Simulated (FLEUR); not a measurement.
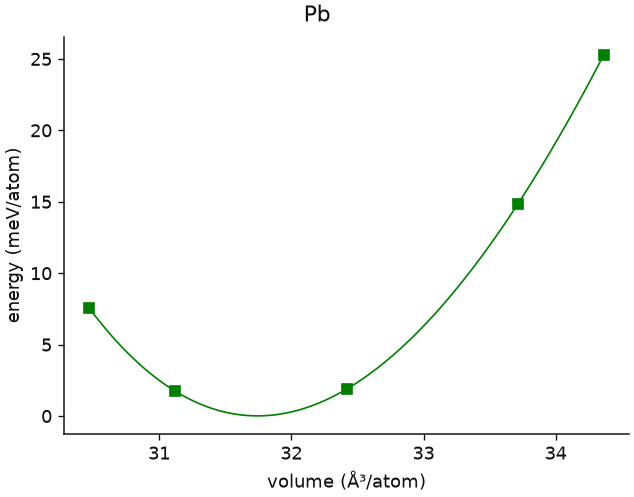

The picture above shows the energy against volume for Pb, space group C2/m (No. 12).

The given structure:
```
Pb
1.0
     3.03861   -1.75032    0.00000
     3.03861    1.75032    0.00000
    -2.11546    0.00000    6.09522
Pb
2
Direct
  0.90851 0.90851 0.72629
  0.09149 0.09149 0.27371
```

How it was computed, with FLEUR MaX-R8.1 (later development tree): all-electron LAPW DFT, no spin polarisation; energies at scaled volumes of the given cell, shape and fractions fixed, counted from the fit's minimum, third-order Birch-Murnaghan fit. Level: SCAN.

| setting | value |
| --- | --- |
| k mesh | 9×9×5 |
| occupations | Fermi–Dirac |
| smearing width | 0.05 eV |
| potentials | all electron |
| program settings | basis FLAPW, kmax 4.1 1/bohr |

How stiff is the solid, and where is its volume at rest?

Answer. A third-order Birch–Murnaghan fit gives V0 = 31.74 Å³/atom, B0 = 43.7 GPa and B′ = 4.8.

Note: spin-orbit coupling left out, heavy elements; the atomic fractions, and in a volume scan the shape, are frozen while scaling, which makes layered, chain and framework solids too stiff.
